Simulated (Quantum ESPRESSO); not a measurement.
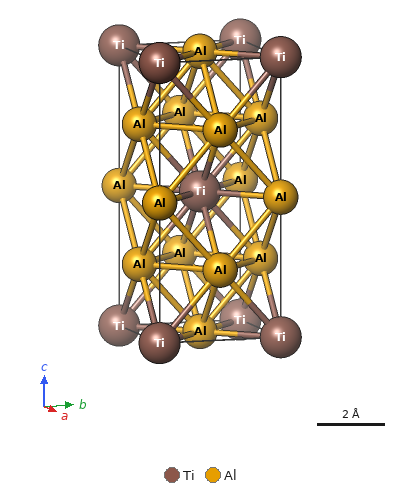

Fig. 1: The starting structure (ball-and-stick view of the cell 2 times as large as that of the calculation, set on its symmetry axes, seen slightly off an axis). An atom can appear more than once, as a periodic image. Near neighbours in the periodic cell (some may lie outside the picture): Ti has 12 Al at 2.73 to 2.88 Å; Al has 8 Al at 2.73 to 2.88 Å and 4 Ti at 2.73 to 2.88 Å.

Geometry relaxation, with input and output: TiAl$_{3}$ (part 1 of 2)

System: TiAl$_{3}$ (4 atoms in the cell).
Method: Kohn-Sham DFT of a periodic cell, PBEsol, GBRV 1.5 PBEsol, no spin polarisation (Quantum ESPRESSO 7.5).

The structure derives from a Materials Project entry.

**Input**
```
&CONTROL
  calculation = 'relax'
  prefix = 'pwscf'
  outdir = './tmp'
  pseudo_dir = './pseudo'
  tprnfor = .true.
  tstress = .true.
  disk_io = 'low'
  nstep = 40
  forc_conv_thr = 0.0004
  etot_conv_thr = 1d-05
/
&SYSTEM
  ibrav = 0
  nat = 4
  ntyp = 2
  ecutwfc = 45
  ecutrho = 360
  nbnd = 17
  occupations = 'smearing'
  smearing = 'fd'
  degauss = 0.00367493
/
&ELECTRONS
  conv_thr = 8d-10
  electron_maxstep = 120
  mixing_beta = 0.5
/
&IONS
  ion_dynamics = 'bfgs'
/
ATOMIC_SPECIES
Ti    47.8670 ti_pbesol_v1.4.uspp.F.UPF
Al    26.9815 al_pbesol_v1.uspp.F.UPF
CELL_PARAMETERS angstrom
  -1.9302178390    1.9302178390    4.2806687947
   1.9302178390   -1.9302178390    4.2806687947
   1.9302178390    1.9302178390   -4.2806687947
ATOMIC_POSITIONS crystal
Ti     0.0000000000    0.0000000000    0.0000000000
Al     0.2500000000    0.7500000000    0.5000000000
Al     0.7500000000    0.2500000000    0.5000000000
Al     0.5000000000    0.5000000000    0.0000000000
K_POINTS automatic
7 7 7 0 0 0
```

Machine: 2 threads of Arm Neoverse V1, 24 GiB of memory available, shared host.

Launch command:
```bash
OMP_NUM_THREADS=1 mpirun -n 2 pw.x -nk 2 -in pw.in > pw.out
```

**Log**
```
This program is part of the open-source Quantum ESPRESSO suite
     for quantum simulation of materials; please cite
         "P. Giannozzi et al., J. Phys.:Condens. Matter 21 395502 (2009);
         "P. Giannozzi et al., J. Phys.:Condens. Matter 29 465901 (2017);
         "P. Giannozzi et al., J. Chem. Phys. 152 154105 (2020);
          URL
     in publications or presentations arising from this work. More details at

     Message from routine setup:
     using ibrav=0 with symmetry is DISCOURAGED, use correct ibrav instead

     K-points division:     npool     =       2
     Subspace diagonalization in iterative solution of the eigenvalue problem:
     a serial algorithm will be used

     G-vector sticks info
     --------------------
     sticks:   dense  smooth     PW     G-vecs:    dense   smooth      PW
     Sum        2375    1193    379                49641    17539    3091

     Using Slab Decomposition

     bravais-lattice index     =            0
     lattice parameter (alat)  =       9.5941  a.u.
     unit-cell volume          =     430.5076 (a.u.)^3
     number of atoms/cell      =            4
     number of atomic types    =            2
     number of electrons       =        21.00
     number of Kohn-Sham states=           17
     kinetic-energy cutoff     =      45.0000  Ry
     charge density cutoff     =     360.0000  Ry
     scf convergence threshold =      8.0E-10
     mixing beta               =       0.5000
     number of iterations used =            8  plain     mixing
     energy convergence thresh.=      1.0E-05
     force convergence thresh. =      4.0E-04
     Exchange-correlation= SLA  PW   PSX  PSC
                           (   1   4  10   8   0   0   0)
     nstep                     =           40

     celldm(1)=   9.594080  celldm(2)=   0.000000  celldm(3)=   0.000000
     celldm(4)=   0.000000  celldm(5)=   0.000000  celldm(6)=   0.000000

     crystal axes: (cart. coord. in units of alat)
               a(1) = (  -0.380191   0.380191   0.843155 )
               a(2) = (   0.380191  -0.380191   0.843155 )
               a(3) = (   0.380191   0.380191  -0.843155 )

     reciprocal axes: (cart. coord. in units 2 pi/alat)
               b(1) = (  0.000000  1.315128  0.593011 )
               b(2) = (  1.315128  0.000000  0.593011 )
               b(3) = (  1.315128  1.315128  0.000000 )

     PseudoPot. # 1 for Ti read from file:
     ti_pbesol_v1.4.uspp.F.UPF
     Pseudo is Ultrasoft + core correction, Zval = 12.0
     Generated by new atomic code, or converted to UPF format
     Using radial grid of  851 points,  6 beta functions with:
                l(1) =   0
                l(2) =   0
                l(3) =   1
                l(4) =   1
                l(5) =   2
                l(6) =   2
     Q(r) pseudized with  6 coefficients,  rinner =    1.000   1.000   1.000
                                                       1.000   1.000

     PseudoPot. # 2 for Al read from file:
     al_pbesol_v1.uspp.F.UPF
     Pseudo is Ultrasoft + core correction, Zval =  3.0
     Generated by new atomic code, or converted to UPF format
     Using radial grid of  893 points,  3 beta functions with:
                l(1) =   0
                l(2) =   1
                l(3) =   2
     Q(r) pseudized with  8 coefficients,  rinner =    0.900   0.900   0.900
                                                       0.900   0.900

     atomic species   valence    mass     pseudopotential
     Ti               12.00    47.86700     Ti( 1.00)
     Al                3.00    26.98150     Al( 1.00)

     16 Sym. Ops., with inversion, found

   Cartesian axes

     site n.     atom                  positions (alat units)
         1        Ti     tau(   1) = (   0.0000000   0.0000000   0.0000000  )
         2        Al     tau(   2) = (   0.3801910   0.0000000   0.4215773  )
         3        Al     tau(   3) = (   0.0000000   0.3801910   0.4215773  )
         4        Al     tau(   4) = (   0.0000000   0.0000000   0.8431545  )

     number of k points=    40  Fermi-Dirac smearing, width (Ry)=  0.0037
                       cart. coord. in units 2pi/alat
        k(    1) = (   0.0000000   0.0000000   0.0000000), wk =   0.0058309
        k(    2) = (   0.1878755   0.1878755   0.0000000), wk =   0.0233236
        k(    3) = (   0.3757509   0.3757509   0.0000000), wk =   0.0233236
        k(    4) = (   0.5636264   0.5636264   0.0000000), wk =   0.0233236
        k(    5) = (   0.1878755   0.0000000   0.0847159), wk =   0.0466472
        k(    6) = (   0.3757509   0.1878755   0.0847159), wk =   0.0932945
        k(    7) = (   0.5636264   0.3757509   0.0847159), wk =   0.0932945
        k(    8) = (   0.7515019   0.5636264   0.0847159), wk =   0.0466472
        k(    9) = (   0.3757509   0.0000000   0.1694317), wk =   0.0466472
        k(   10) = (   0.5636264   0.1878755   0.1694317), wk =   0.0932945
        k(   11) = (   0.7515019   0.3757509   0.1694317), wk =   0.0932945
        k(   12) = (   0.1878755  -0.1878755   0.1694317), wk =   0.0466472
        k(   13) = (   0.5636264   0.0000000   0.2541476), wk =   0.0466472
        k(   14) = (   0.7515019   0.1878755   0.2541476), wk =   0.0932945
        k(   15) = (   0.9393774   0.3757509   0.2541476), wk =   0.0466472
        k(   16) = (   0.1878755  -0.3757509   0.2541476), wk =   0.0932945
        k(   17) = (   0.3757509   0.3757509   0.1694317), wk =   0.0466472
        k(   18) = (   0.5636264   0.5636264   0.1694317), wk =   0.0466472
        k(   19) = (  -0.0000000  -0.0000000   0.1694317), wk =   0.0116618
        k(   20) = (   0.5636264   0.3757509   0.2541476), wk =   0.0932945
        k(   21) = (   0.7515019   0.5636264   0.2541476), wk =   0.0466472
        k(   22) = (  -0.0000000  -0.1878755   0.2541476), wk =   0.0466472
        k(   23) = (  -0.0000000  -0.3757509   0.3388635), wk =   0.0466472
        k(   24) = (   0.1878755  -0.1878755   0.3388635), wk =   0.0466472
        k(   25) = (  -0.0000000   0.7515019  -0.1694317), wk =   0.0466472
        k(   26) = (  -1.1272528  -0.3757509  -0.1694317), wk =   0.0932945
        k(   27) = (   0.0000000   0.5636264  -0.0847159), wk =   0.0466472
        k(   28) = (   0.1878755   0.7515019  -0.0847159), wk =   0.0932945
        k(   29) = (  -0.9393774  -0.3757509  -0.0847159), wk =   0.0466472
        k(   30) = (  -0.0000000   0.3757509  -0.0000000), wk =   0.0233236
        k(   31) = (   0.1878755   0.5636264  -0.0000000), wk =   0.0466472
        k(   32) = (   0.3757509   0.7515019  -0.0000000), wk =   0.0466472
        k(   33) = (  -0.0000000  -0.0000000   0.3388635), wk =   0.0116618
        k(   34) = (  -0.0000000  -0.1878755   0.4235794), wk =   0.0466472
        k(   35) = (  -0.0000000   0.9393774  -0.0847159), wk =   0.0466472
        k(   36) = (  -1.1272528  -0.1878755  -0.0847159), wk =   0.0466472
        k(   37) = (   0.0000000   0.7515019   0.0000000), wk =   0.0233236
        k(   38) = (   0.1878755   0.9393774   0.0000000), wk =   0.0466472
        k(   39) = (  -0.0000000  -0.0000000   0.5082952), wk =   0.0116618
        k(   40) = (  -0.0000000   1.1272528  -0.0000000), wk =   0.0233236

     Dense  grid:    49641 G-vectors     FFT dimensions: (  60,  60,  60)

     Smooth grid:    17539 G-vectors     FFT dimensions: (  45,  45,  45)

     Check: negative core charge=   -0.000004

     Initial potential from superposition of free atoms

     starting charge      19.9929, renormalised to      21.0000

     negative rho (up, down):  9.719E-04 0.000E+00
     Starting wfcs are   22 randomized atomic wfcs

     Self-consistent Calculation

     iteration #  1     ecut=    45.00 Ry     beta= 0.50
     Davidson diagonalization with overlap
     ethr =  1.00E-02,  avg # of iterations =  3.8

     Threshold (ethr) on eigenvalues was too large:
     Diagonalizing with lowered threshold

     Davidson diagonalization with overlap
     ethr =  6.10E-04,  avg # of iterations =  1.9

     negative rho (up, down):  9.076E-04 0.000E+00

     total energy              =    -139.22451008 Ry
     estimated scf accuracy    <       0.13698695 Ry

     iteration #  2     ecut=    45.00 Ry     beta= 0.50
     Davidson diagonalization with overlap
     ethr =  6.52E-04,  avg # of iterations =  3.4

     negative rho (up, down):  7.009E-04 0.000E+00

     total energy              =    -139.21078726 Ry
     estimated scf accuracy    <       0.25166282 Ry

     iteration #  3     ecut=    45.00 Ry     beta= 0.50
     Davidson diagonalization with overlap
     ethr =  6.52E-04,  avg # of iterations =  2.2

     negative rho (up, down):  5.701E-04 0.000E+00

     total energy              =    -139.25511550 Ry
     estimated scf accuracy    <       0.02304832 Ry

     iteration #  4     ecut=    45.00 Ry     beta= 0.50
     Davidson diagonalization with overlap
     ethr =  1.10E-04,  avg # of iterations =  2.0

     negative rho (up, down):  5.066E-04 0.000E+00

     total energy              =    -139.25739195 Ry
     estimated scf accuracy    <       0.00081530 Ry

     iteration #  5     ecut=    45.00 Ry     beta= 0.50
     Davidson diagonalization with overlap
     ethr =  3.88E-06,  avg # of iterations =  4.8

     negative rho (up, down):  4.653E-04 0.000E+00

     total energy              =    -139.25754013 Ry
     estimated scf accuracy    <       0.00005007 Ry

     iteration #  6     ecut=    45.00 Ry     beta= 0.50
     Davidson diagonalization with overlap
     ethr =  2.38E-07,  avg # of iterations =  2.0

     negative rho (up, down):  4.645E-04 0.000E+00

     total energy              =    -139.25754632 Ry
     estimated scf accuracy    <       0.00000269 Ry

     iteration #  7     ecut=    45.00 Ry     beta= 0.50
     Davidson diagonalization with overlap
     ethr =  1.28E-08,  avg # of iterations =  2.1

     negative rho (up, down):  4.633E-04 0.000E+00

     total energy              =    -139.25754704 Ry
     estimated scf accuracy    <       0.00000073 Ry

     iteration #  8     ecut=    45.00 Ry     beta= 0.50
     Davidson diagonalization with overlap
     ethr =  3.49E-09,  avg # of iterations =  2.0

     negative rho (up, down):  4.632E-04 0.000E+00

     total energy              =    -139.25754715 Ry
     estimated scf accuracy    <       0.00000001 Ry

     iteration #  9     ecut=    45.00 Ry     beta= 0.50
     Davidson diagonalization with overlap
     ethr =  5.25E-11,  avg # of iterations =  3.2

     negative rho (up, down):  4.632E-04 0.000E+00

     total energy              =    -139.25754715 Ry
     estimated scf accuracy    <          2.2E-09 Ry

     iteration # 10     ecut=    45.00 Ry     beta= 0.50
     Davidson diagonalization with overlap
     ethr =  1.04E-11,  avg # of iterations =  1.9

     negative rho (up, down):  4.632E-04 0.000E+00

     End of self-consistent calculation

          k = 0.0000 0.0000 0.0000 (  2185 PWs)   bands (ev):

   -46.8850 -23.3037 -23.3037 -23.2153  -0.6759   6.5991   6.8219   7.9668
     8.1152   8.1152  10.1931  11.0352  11.0352  11.6215  11.6273  13.1415
    13.1415

          k = 0.1879 0.1879 0.0000 (  2185 PWs)   bands (ev):

   -46.8846 -23.3083 -23.3078 -23.2146  -0.2597   6.5542   6.9235   7.1102
     7.5730   8.1568   8.7994  11.2380  11.3669  11.3691  12.3449  13.0376
    14.0732

          k = 0.3758 0.3758 0.0000 (  2207 PWs)   bands (ev):

   -46.8836 -23.3180 -23.3170 -23.2130   0.9459   5.8122   6.0398   6.6915
     6.9970   7.8904   8.2396  10.9606  11.4709  11.4728  12.1926  12.5260
    12.8987

          k = 0.5636 0.5636 0.0000 (  2195 PWs)   bands (ev):

   -46.8829 -23.3252 -23.3244 -23.2118   2.7701   4.9991   5.0946   5.6821
     6.6811   7.3932   8.3870  10.8222  11.2757  12.0065  12.1734  12.5292
    12.6674

          k = 0.1879 0.0000 0.0847 (  2188 PWs)   bands (ev):

   -46.8848 -23.3085 -23.3033 -23.2151  -0.4252   5.8807   7.0558   7.6148
     8.0237   8.2622   9.5943  10.5289  11.3570  11.7505  12.2511  13.2405
    13.2452

          k = 0.3758 0.1879 0.0847 (  2187 PWs)   bands (ev):
```

The PBEsol relaxation behind this (4 atoms in its input) took 29 s of wall time on 2 MPI ranks of Arm Neoverse V1. The machine was shared with other jobs.
